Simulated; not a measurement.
# Band-structure calculation, with input and output: TiSi (part 1 of 2)

TiSi (Pnma, 8 atoms in the cell), computed with DFT HSE06, scalar-relativistic, plane waves, PAW, no spin polarisation (unnamed code).

The structure derives from a Materials Project entry. Figures and captions count atoms from 1; the log counts them from 0 in places.

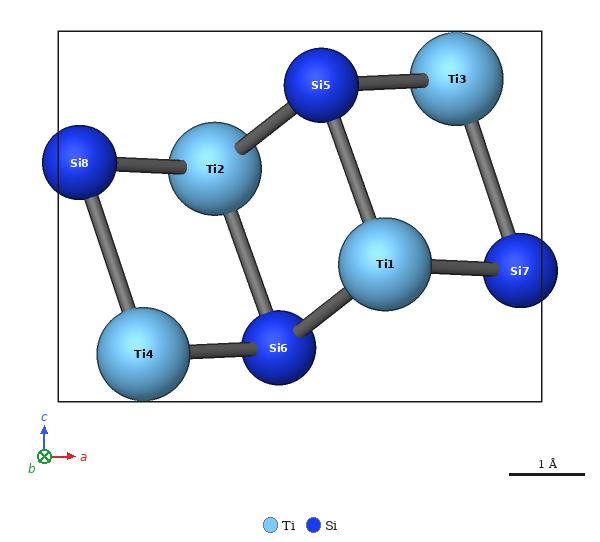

*The structure as given in the input (ball-and-stick view of the cell of the calculation, along the b axis; atoms are numbered from 1 in the order of the input).*

Near neighbours in the crystal (not all of them lie inside the picture): Ti has 7 Si at 2.57 to 2.77 Å; Si has 2 Si at 2.41 Å and 7 Ti at 2.57 to 2.77 Å.

### The input
```yaml
crystal:
  lattice:
    - [6.5316152276, 0.0, 0.0]
    - [0.0, 3.6496798984, 0.0]
    - [0.0, 0.0, 5.0079451029]
  atoms:
    - { symbol: Ti, position: [0.6761375937, 0.25, 0.3711230097] }
    - { symbol: Ti, position: [0.3238624063, 0.75, 0.6288769903] }
    - { symbol: Ti, position: [0.8238624063, 0.75, 0.8711230097] }
    - { symbol: Ti, position: [0.1761375937, 0.25, 0.1288769903] }
    - { symbol: Si, position: [0.5441529981, 0.25, 0.8541902001] }
    - { symbol: Si, position: [0.4558470019, 0.75, 0.1458097999] }
    - { symbol: Si, position: [0.9558470019, 0.75, 0.3541902001] }
    - { symbol: Si, position: [0.0441529981, 0.25, 0.6458097999] }
basis:
  ecutwfc: 420
kpoints:
  mp_grid: { grid: [4, 8, 6] }
  band_path:
    path:
      - [[0.0, 0.0, 0.0], [0.5, 0.0, 0.0], [0.5, 0.5, 0.0], [0.0, 0.5, 0.0], [0.0, 0.0, 0.0], [0.0, 0.0, 0.5], [0.5, 0.0, 0.5], [0.5, 0.5, 0.5], [0.0, 0.5, 0.5], [0.0, 0.0, 0.5]]
      - [[0.5, 0.0, 0.0], [0.5, 0.0, 0.5]]
      - [[0.0, 0.5, 0.0], [0.0, 0.5, 0.5]]
      - [[0.5, 0.5, 0.0], [0.5, 0.5, 0.5]]
    npoints: 4
hamiltonian:
  xc: hse06
scf:
  occupations: { method: gaussian, width: 0.1 }
output:
  forces: true
  stress: true
  eigenvalues: true
  populations: true
  dos: { projected: true, de: 0.02 }
  bader: false
  write_density: true
  write_potential: true
  elf: true
  volumetric_format: npy
```

Machine: 2 threads of AMD EPYC (Zen 5), 32 GiB of memory available, shared host.

Launched with:
```bash
dft run input.yaml --threads 2 --pin off --max-ram 5120MiB --backend cpu --events-out ev --progress --plain --runs-dir out
```

### Log
```
Warning: output.stress: scf.convergence.dr2_threshold = 1e-7 eV (the SCF's general default) is looser than the 8e-10 eV advised for a printed stress (1e-10 eV for each atom of the cell: 8). What an SCF threshold leaves in a stress goes as its square root, and in the free energy as the threshold itself, and one threshold admits the most on a small cell: of the crystals measured, under no hybrid functional and no lock of the moments, on runs that ended without the residual-converged pass, on stresses that held no estimate of that error, the worst erred by over 100 MPa in a component at 1e-7 eV an atom and by under 5 at 1e-10. Set scf.convergence.dr2_threshold to 8e-10 eV or tighter. The threshold is an SCF's pass mark: one that does not reach it within its budget of iterations ends unconverged, or closes short of it on a stop that the run arms, and scf.convergence.dr2_threshold's page says what that costs each kind of run
Warning: output.stress: scf.exx.energy_threshold = 1e-6 eV is looser than the 8e-8 eV advised for a stress under a hybrid functional (1e-8 eV for each atom of the cell: 8). Every SCF of the exchange loop can meet its threshold on dr2 while the loop round them stops early: no threshold on dr2 bounds what that leaves in the stress. Set scf.exx.energy_threshold to 8e-8 eV or tighter. The threshold is the loop's pass mark: a loop that does not reach it within its budget of cycles ends unconverged, and scf.exx.energy_threshold's page has the law
Engine: dft, x86_64-unknown-linux-gnu
Pseudopotentials: kind: paw
Pseudopotential: Ti, paw, valence charge 12, recommended cutoff 420 eV (normal), Ti.paw
Pseudopotential: Si, paw, valence charge 4, recommended cutoff 420 eV (normal), Si.paw
Functional definition: HSE06
  parameter a = 0.25
  parameter omega = 0.11/bohr
  exchange = pbe_x - a*pbe_x_sr(omega) + a*exact_x_sr(omega)
  correlation = pbe_c
Crystal: 8 atoms, lattice volume = 119.381 Å³
Basis set: ecut = 420 eV, 2317 PW (Γ), exchange–correlation on 90×50×72 points (8 copies of the dense FFT grid, shifted against one another)
Bands: 40, of which v1, the nominal top of the filled ones, is band 32 counted from 1 (31 counted from 0)
Symmetry: 8 space group operations
Space group: Pnma (ITA 62), of the structure as read, at distance tolerance 4.9e-5 Å
k-points: 60 of 192
Non-local potential: Ti, projectors of the file, l = 0: 3, l = 1: 2, l = 2: 3, l = 3: 1
Non-local potential: Si, projectors of the file, l = 0: 2, l = 1: 2, l = 2: 2
PAW form: soft (Blöchl's): semilocal exchange-correlation on the pseudo side does not see the compensation charge
PAW frozen core: Ti, regenerated for the run's functional, and the local potential with it (the file was generated under x = pbe(κ = 0.804, μ = 0.2195149727645171), c = pbe(β = 0.06672455060314922))
PAW frozen core: Si, regenerated for the run's functional, and the local potential with it (the file was generated under x = pbe(κ = 0.804, μ = 0.2195149727645171), c = pbe(β = 0.06672455060314922))
PAW one-centre angular grid: Ti, 590 points (default); XC on 64 Gauss nodes
PAW one-centre angular grid: Si, 110 points (default); XC on 64 Gauss nodes
Initial density: superposition of atomic densities (neutral atoms: chi_scale 0, normalization atom), corrected by the library's trained network
Initial wavefunctions: pseudopotential atomic-orbital guess
Functional: x = pbe(κ = 0.804, μ = 0.2195149727645171), c = pbe(β = 0.06672455060314922), warm-up for x = pbe(κ = 0.804, μ = 0.2195149727645171) + 0.25 (exact − pbe) at short range (hse, ω = 0.20786987370883472 Å⁻¹), c = pbe(β = 0.06672455060314922); HSE06 as pw.x's `hse` composes it (authors' and Libxc's form: `xc: wpbeh`)
SCF iter   1: F=—  HF=-12548.090186 eV  |F-HF|=—  |Δ(HF+E_count)|=         —  Δρ=4.56e-3  dr2=2.86e-2  ethr=1.77e-3  ⟨swp⟩=5.5  Hψ=10546  notcnv=0
preconditioner: auto → Kerker (q_TF=auto, 2.459 Å⁻¹)  [metal: Δε(μ)=0.055 eV  Ē_g=5.257 eV  σ=0.100 eV  W_gap=0.30  n_scr=32 (ndim 8)  ℏωp=19.2 eV  f_vac=0.000  D(μ)=2.52/eV (n_scr^D=12)]
SCF iter   2: F=—  HF=-12548.089668 eV  |F-HF|=—  |Δ(HF+E_count)|=   5.18e-4  Δρ=2.29e-3  dr2=6.77e-3  ethr=4.47e-5  ⟨swp⟩=4.6  Hψ=6563  notcnv=0  defer=2
SCF iter   3: F=—  HF=-12548.088398 eV  |F-HF|=—  |Δ(HF+E_count)|=   1.27e-3  Δρ=6.93e-4  dr2=9.75e-4  ethr=1.06e-5  ⟨swp⟩=3.3  Hψ=4887  notcnv=0  defer=2
iter 4 solved again at ethr=1.07e-7 eV; its pass at ethr=1.52e-6 eV (dr2=6.85e-5 eV) is discarded
SCF iter   4: F=—  HF=-12548.088385 eV  |F-HF|=—  |Δ(HF+E_count)|=   1.31e-5  Δρ=2.49e-4  dr2=7.11e-5  ethr=1.07e-7  ⟨swp⟩=3.1  Hψ=10816  notcnv=0  defer=1
SCF iter   5: F=—  HF=-12548.088369 eV  |F-HF|=—  |Δ(HF+E_count)|=   1.64e-5  Δρ=5.33e-5  dr2=4.15e-6  ethr=1.07e-7  ⟨swp⟩=3.5  Hψ=4974  notcnv=0
SCF iter   6: F=—  HF=-12548.088369 eV  |F-HF|=—  |Δ(HF+E_count)|=   3.65e-7  Δρ=2.54e-5  dr2=1.06e-6  ethr=6.48e-9  ⟨swp⟩=4.9  Hψ=6446  notcnv=0
SCF iter   7: F=—  HF=-12548.088369 eV  |F-HF|=—  |Δ(HF+E_count)|=   2.20e-7  Δρ=5.18e-6  dr2=4.34e-8  ethr=1.66e-9  ⟨swp⟩=4.0  Hψ=5196  notcnv=0
SCF iter   8: F=—  HF=-12548.088369 eV  |F-HF|=—  |Δ(HF+E_count)|=   7.50e-9  Δρ=2.92e-6  dr2=1.36e-8  ethr=6.78e-11  ⟨swp⟩=5.0  Hψ=7298  notcnv=0
SCF iter   9: F=—  HF=-12548.088369 eV  |F-HF|=—  |Δ(HF+E_count)|=   2.83e-9  Δρ=1.05e-6  dr2=1.79e-9  ethr=2.12e-11  ⟨swp⟩=3.0  Hψ=4781  notcnv=0
SCF iter  10: F=-12548.088369 eV  HF=-12548.088369 eV  |F-HF|=1.20e-10  |Δ(HF+E_count)|=  4.55e-11  Δρ=2.83e-7  dr2=1.44e-10  ethr=2.80e-12  ⟨swp⟩=4.4  Hψ=6039  notcnv=0
SCF 1 converged in 10 iterations: F = -12548.088369 eV  dr2 = 1.44e-10
  greatest PAW one-centre occupation: 0.999 electrons in one spin orbital (limit 2), on the Ti atom at site 3 (counted from 0), in its partial waves of l = 0
Initial density: handed on by an earlier stage of this run
Initial wavefunctions: those handed on with the density
Functional: x = pbe(κ = 0.804, μ = 0.2195149727645171) + 0.25 (exact − pbe) at short range (hse, ω = 0.20786987370883472 Å⁻¹), c = pbe(β = 0.06672455060314922); HSE06 as pw.x's `hse` composes it (authors' and Libxc's form: `xc: wpbeh`)
Exchange kernel: α = 0.2500, screened, ω = 0.2079 Å⁻¹, Wigner–Seitz truncation, v(0) = 1046.9163 eV·Å³, q-mesh 4×8×6, nearest image of the exchange supercell L = 26.13 Å, pair-density grid 30×18×24, without the augmentation charges, whose exchange is taken in its separable form by FFT convolution over the k-point mesh (sized by the pseudopotential files, 45×25×36 at the most), smooth part of the exact exchange by density-matrix convolution
Frozen-core exchange: fock
iter 1 solved again at ethr=2.48e-4 eV; its pass at ethr=1.00e-1 eV (dr2=1.59e-1 eV) is discarded
SCF iter   1: F=—  HF=-12547.886697 eV  |F-HF|=—  |Δ(HF+E_count)|=         —  Δρ=2.10e-2  dr2=7.21e-1  ethr=2.48e-4  ⟨swp⟩=5.6  Hψ=13078  notcnv=0
eigensolver tolerance schedule calibrated: the retry pair's looser diagonalisation under-reported the residual by θ = 0.76 (0.29/decade); ethr = c·dr2/N_el runs at the constant in force after the calibration composes with the one it found (an armed cap, an earlier calibration), c = 1.2e-2
preconditioner: auto → Kerker (q_TF=auto, 2.459 Å⁻¹)  [metal: Δε(μ)=0.003 eV  Ē_g=6.734 eV  σ=0.100 eV  W_gap=0.02  n_scr=32 (ndim 8)  ℏωp=19.2 eV  f_vac=0.000  D(μ)=1.74/eV (n_scr^D=8)]
SCF iter   2: F=—  HF=-12547.685742 eV  |F-HF|=—  |Δ(HF+E_count)|=   2.01e-1  Δρ=5.21e-3  dr2=4.88e-2  ethr=1.21e-4  ⟨swp⟩=5.0  Hψ=8732  notcnv=0
SCF iter   3: F=—  HF=-12547.735739 eV  |F-HF|=—  |Δ(HF+E_count)|=   5.00e-2  Δρ=4.66e-3  dr2=3.68e-2  ethr=7.82e-6  ⟨swp⟩=5.0  Hψ=8558  notcnv=0
SCF iter   4: F=—  HF=-12547.724611 eV  |F-HF|=—  |Δ(HF+E_count)|=   1.11e-2  Δρ=1.72e-3  dr2=3.39e-3  ethr=6.68e-6  ⟨swp⟩=5.0  Hψ=8196  notcnv=0
SCF iter   5: F=—  HF=-12547.723702 eV  |F-HF|=—  |Δ(HF+E_count)|=   9.09e-4  Δρ=2.39e-4  dr2=3.01e-4  ethr=5.21e-7  ⟨swp⟩=5.0  Hψ=7633  notcnv=0
SCF iter   6: F=—  HF=-12547.725565 eV  |F-HF|=—  |Δ(HF+E_count)|=   1.86e-3  Δρ=4.45e-4  dr2=2.61e-4  ethr=1.81e-8  ⟨swp⟩=5.6  Hψ=10471  notcnv=0
SCF iter   7: F=-12547.725486 eV  HF=-12547.725489 eV  |F-HF|=2.22e-6  |Δ(HF+E_count)|=   7.67e-5  Δρ=6.48e-5  dr2=9.18e-6  ethr=1.81e-8  ⟨swp⟩=5.0  Hψ=8501  notcnv=0
SCF 2 stopped early in 7 iterations: F = -12547.725486 eV  dr2 = 9.18e-6
  Residual-converged pass: ⟨swp⟩=3.4  Hψ=6249  notcnv=0  max |occ|·‖R‖ = 6.7e-6 eV (tolerance 6.7e-6 eV)  dr2=9.18e-6  dr2_onsite=6.29e-7  max |Δocc| = 5.0e-9
hybrid outer 1: dexx = +6.584e-2 eV, tail = 2.30e-4 eV
Exchange kernel: α = 0.2500, screened, ω = 0.2079 Å⁻¹, Wigner–Seitz truncation, v(0) = 1046.9163 eV·Å³, q-mesh 4×8×6, nearest image of the exchange supercell L = 26.13 Å, pair-density grid 30×18×24, without the augmentation charges, whose exchange is taken in its separable form by FFT convolution over the k-point mesh (sized by the pseudopotential files, 45×25×36 at the most), smooth part of the exact exchange by density-matrix convolution
Frozen-core exchange: fock
SCF iter   1: F=—  HF=-12547.724234 eV  |F-HF|=—  |Δ(HF+E_count)|=         —  Δρ=1.24e-4  dr2=1.65e-5  ethr=1.80e-6  ⟨swp⟩=5.9  Hψ=6676  notcnv=0
preconditioner: auto → Kerker (q_TF=auto, 2.459 Å⁻¹)  [metal: Δε(μ)=0.059 eV  Ē_g=6.461 eV  σ=0.100 eV  W_gap=0.30  n_scr=32 (ndim 8)  ℏωp=19.2 eV  f_vac=0.000  D(μ)=1.38/eV (n_scr^D=4)]
SCF iter   2: F=—  HF=-12547.724289 eV  |F-HF|=—  |Δ(HF+E_count)|=   5.52e-5  Δρ=8.10e-5  dr2=4.58e-6  ethr=9.14e-9  ⟨swp⟩=5.0  Hψ=7997  notcnv=0
SCF iter   3: F=—  HF=-12547.724288 eV  |F-HF|=—  |Δ(HF+E_count)|=   8.43e-7  Δρ=3.29e-5  dr2=2.62e-6  ethr=5.29e-9  ⟨swp⟩=2.0  Hψ=4340  notcnv=0
SCF iter   4: F=—  HF=-12547.724296 eV  |F-HF|=—  |Δ(HF+E_count)|=   8.23e-6  Δρ=2.27e-5  dr2=5.26e-7  ethr=1.57e-9  ⟨swp⟩=5.1  Hψ=7410  notcnv=0
SCF iter   5: F=—  HF=-12547.724298 eV  |F-HF|=—  |Δ(HF+E_count)|=   1.30e-6  Δρ=1.12e-5  dr2=8.49e-8  ethr=4.07e-10  ⟨swp⟩=5.2  Hψ=7486  notcnv=0  defer=1
SCF iter   6: F=—  HF=-12547.724298 eV  |F-HF|=—  |Δ(HF+E_count)|=   2.00e-7  Δρ=5.41e-6  dr2=2.12e-8  ethr=9.02e-11  ⟨swp⟩=5.5  Hψ=7331  notcnv=0  defer=7
SCF iter   7: F=—  HF=-12547.724298 eV  |F-HF|=—  |Δ(HF+E_count)|=   3.93e-9  Δρ=1.38e-6  dr2=7.30e-9  ethr=2.43e-11  ⟨swp⟩=2.4  Hψ=4458  notcnv=0  defer=2
SCF iter   8: F=—  HF=-12547.724298 eV  |F-HF|=—  |Δ(HF+E_count)|=   2.16e-8  Δρ=1.92e-6  dr2=1.73e-9  ethr=3.22e-12  ⟨swp⟩=5.3  Hψ=8553  notcnv=0  defer=2
SCF iter   9: F=—  HF=-12547.724298 eV  |F-HF|=—  |Δ(HF+E_count)|=  4.95e-10  Δρ=1.03e-7  dr2=1.24e-9  ethr=2.05e-12  ⟨swp⟩=2.2  Hψ=4358  notcnv=0
SCF iter  10: F=—  HF=-12547.724298 eV  |F-HF|=—  |Δ(HF+E_count)|=   3.90e-9  Δρ=9.69e-7  dr2=6.76e-10  ethr=1.34e-12 (applied; sched 1.00e-12)  ⟨swp⟩=5.4  Hψ=6595  notcnv=0
SCF iter  11: F=-12547.724298 eV  HF=-12547.724298 eV  |F-HF|=6.73e-11  |Δ(HF+E_count)|=   6.93e-9  Δρ=5.20e-7  dr2=1.88e-10  ethr=1.13e-12 (applied; sched 1.00e-12)  ⟨swp⟩=5.2  Hψ=5615  notcnv=0
SCF 3 converged in 11 iterations: F = -12547.724298 eV  dr2 = 1.88e-10
  Residual-converged pass: ⟨swp⟩=3.1  Hψ=5328  notcnv=0  max |occ|·‖R‖ = 2.7e-7 eV (tolerance 2.7e-7 eV)  dr2=1.88e-10  dr2_onsite=4.05e-11  max |Δocc| = 1.5e-12
hybrid outer 2: dexx = +1.026e-4 eV, tail = 3.24e-7 eV, Δε = 6.49e-3 eV (about 2.19e-4 eV left of the loop's levels), ΔF = 7.00e-3 eV/Å (tail 1.62e-3)
Exchange kernel: α = 0.2500, screened, ω = 0.2079 Å⁻¹, Wigner–Seitz truncation, v(0) = 1046.9163 eV·Å³, q-mesh 4×8×6, nearest image of the exchange supercell L = 26.13 Å, pair-density grid 30×18×24, without the augmentation charges, whose exchange is taken in its separable form by FFT convolution over the k-point mesh (sized by the pseudopotential files, 45×25×36 at the most), smooth part of the exact exchange by density-matrix convolution
Frozen-core exchange: fock
SCF iter   1: F=—  HF=-12547.724293 eV  |F-HF|=—  |Δ(HF+E_count)|=         —  Δρ=5.32e-6  dr2=2.15e-8  ethr=2.43e-9  ⟨swp⟩=8.9  Hψ=7487  notcnv=0
preconditioner: auto → Kerker (q_TF=auto, 2.459 Å⁻¹)  [metal: Δε(μ)=0.060 eV  Ē_g=6.461 eV  σ=0.100 eV  W_gap=0.31  n_scr=32 (ndim 8)  ℏωp=19.2 eV  f_vac=0.000  D(μ)=1.37/eV (n_scr^D=4)]
SCF iter   2: F=—  HF=-12547.724293 eV  |F-HF|=—  |Δ(HF+E_count)|=   2.92e-7  Δρ=4.98e-6  dr2=1.60e-8  ethr=2.50e-11  ⟨swp⟩=5.8  Hψ=7260  notcnv=0  defer=20
SCF iter   3: F=—  HF=-12547.724293 eV  |F-HF|=—  |Δ(HF+E_count)|=   6.38e-8  Δρ=2.08e-6  dr2=6.88e-9  ethr=2.29e-11  ⟨swp⟩=5.3  Hψ=8206  notcnv=0  defer=2
SCF iter   4: F=-12547.724293 eV  HF=-12547.724293 eV  |F-HF|=3.86e-10  |Δ(HF+E_count)|=   1.36e-8  Δρ=6.21e-7  dr2=5.59e-10  ethr=9.24e-12  ⟨swp⟩=5.5  Hψ=6696  notcnv=0  defer=16
SCF 4 converged in 4 iterations: F = -12547.724293 eV  dr2 = 5.59e-10
  Residual-converged pass: ⟨swp⟩=3.5  Hψ=6003  notcnv=0  max |occ|·‖R‖ = 2.7e-7 eV (tolerance 2.7e-7 eV)  dr2=5.64e-10  dr2_onsite=5.88e-11  max |Δocc| = 3.9e-12
```

The HSE06 single point behind this (8 atoms in its input) took 19 min of wall time on 2 threads of AMD EPYC 9R45 (Zen 5). The machine was shared with other jobs. The unnamed code was a development build.
